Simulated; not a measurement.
Read the following structure.

```cif
data_structure
_symmetry_space_group_name_H-M 'P 1'
_symmetry_Int_Tables_number 1
_cell_length_a 3.1544
_cell_length_b 3.1544
_cell_length_c 3.5082
_cell_angle_alpha 90.000
_cell_angle_beta 90.000
_cell_angle_gamma 120.000
_cell_volume 30.23
loop_
_atom_site_label
_atom_site_type_symbol
_atom_site_fract_x
_atom_site_fract_y
_atom_site_fract_z
_atom_site_occupancy
Zr1 Zr 0.00000 0.00000 0.00000 1
B1 B 0.33333 0.66667 0.50000 1
B2 B 0.66667 0.33333 0.50000 1
```

Work out the structure from the coordinates.

The solid is ZrB2. It belongs to space group P6/mmm (No. 191) and has a primitive hexagonal lattice. Prototype: AlB₂ type. One cell contains 1 Zr, 2 B, 3 atoms in all. Around each Zr lie twelve B and six Zr (2.53 Å to B, 3.15 Å to Zr). The B atoms are each bonded to six Zr and three B (2.53 Å to Zr, 1.82 Å to B). Not all metal-metal contacts are counted. The bonds build a three-dimensional framework.

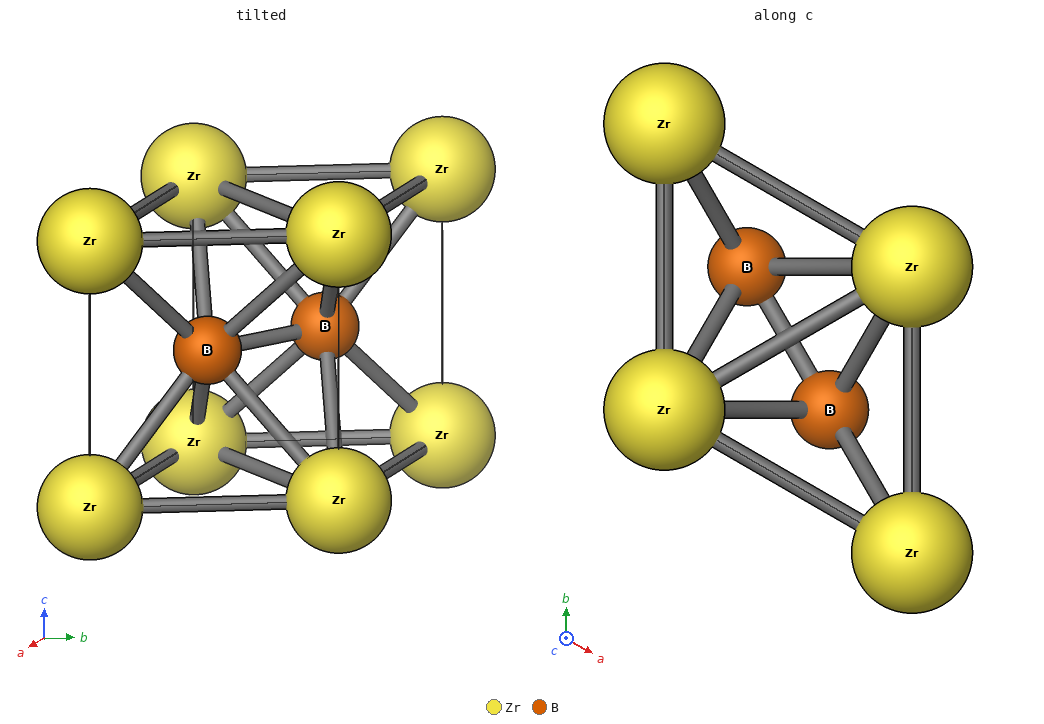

Shown here is a ball-and-stick view of the crystal, taken slightly off an axis and along the c axis. The frame is the conventional unit cell; atoms at its boundary are shown with their periodic copies.

The cell started as a structure as deposited in the Crystallography Open Database. The cell was then strained or its atoms displaced on purpose. A calculation with the program used it as input.

At this level of theory the cell isn't at rest (compressed, at 5 GPa), so its distances can differ from those at equilibrium, the more so the softer the solid.

Run time: the run behind this (3 atoms in its input) took 3.6 s of wall time on one thread of Arm Neoverse V1, with a peak memory of 0.36 GiB. The command was `dft run input.yaml --threads 1 --pin off --max-ram 6144MiB --backend cpu --events-out ev --progress --plain --runs-dir out`. The host was shared, so the time is rough. The program was a development build.
